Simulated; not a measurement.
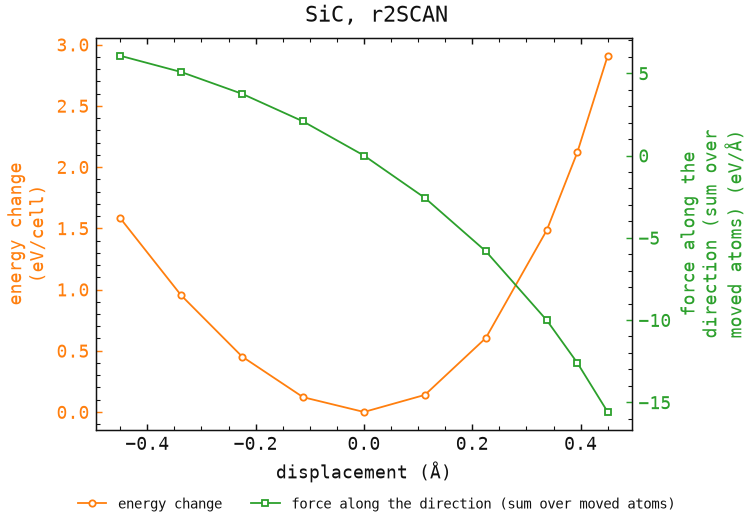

The picture above shows the energy change and force along the direction (sum over moved atoms) against displacement for SiC, space group P6_3mc (No. 186).

The given structure:
```yaml
crystal:
  lattice:
    - [3.07569, 0.00000, 0.00000]
    - [-1.53785, 2.66363, 0.00000]
    - [0.00000, 0.00000, 10.07065]
  atoms:
    - { symbol: Si, position: [0.66667, 0.33333, 0.93784] }
    - { symbol: Si, position: [0.33333, 0.66667, 0.43784] }
    - { symbol: Si, position: [0.00000, 0.00000, 0.68789] }
    - { symbol: Si, position: [0.00000, 0.00000, 0.18789] }
    - { symbol: C, position: [0.66667, 0.33333, 0.74980] }
    - { symbol: C, position: [0.33333, 0.66667, 0.24980] }
    - { symbol: C, position: [0.00000, 0.00000, 0.50046] }
    - { symbol: C, position: [0.00000, 0.00000, 0.00046] }
```

Method: one atom of a crystal moved along a line, all else fixed, by plane-wave density functional theory with PAW datasets, free energies less that of the undisturbed cell; scalar-relativistic. Level: r2SCAN, no spin polarisation.

wave cutoff 500 eV; k mesh 12×12×4; occupations Gaussian; smearing width 0.05 eV; k shift (0, 0, 0) (mesh steps); start as given; moved atom 1; direction (0.7071, −0.7071, 0) (Cartesian unit vector).

Q: Does the undistorted structure sit at the bottom of the curve?

A: Yes: the energy rises on both sides of the starting structure, which is therefore a minimum along this path.

Q: Read off the course of the force along the direction (sum over moved atoms).

A: It falls from 6.1 eV/Å at displacement −0.4500 Å to −15.6 eV/Å at 0.4500 Å, and changes sign near 0.00 Å.

Note: reference crystal is not relaxed.

The computed values:

```csv
displacement (Å),energy change (eV/cell),force along the direction (sum over moved atoms) (eV/Å)
-0.4500,1.58,6.1
-0.3375,0.95,5.1
-0.2250,0.45,3.8
-0.1125,0.12,2.1
0.0000,0.00,0.0
0.1125,0.14,-2.6
0.2250,0.60,-5.8
0.3375,1.48,-10.0
0.3938,2.12,-12.6
0.4500,2.91,-15.6
```

Timing: 10 of the runs behind this (r2SCAN single point; inputs of 8 atoms) took 3.6 s to 2.3 min of wall time each (median 1.7 min), on 2 threads of AMD EPYC 9R45 (Zen 5) or Intel Xeon at 2.5 GHz (Skylake/Cascade Lake). Launch command: `dft run input.yaml --threads 2 --pin off --max-ram 5120MiB --backend cpu --events-out ev --progress --plain --runs-dir out`. The hosts were shared with other jobs. The program was a development build.
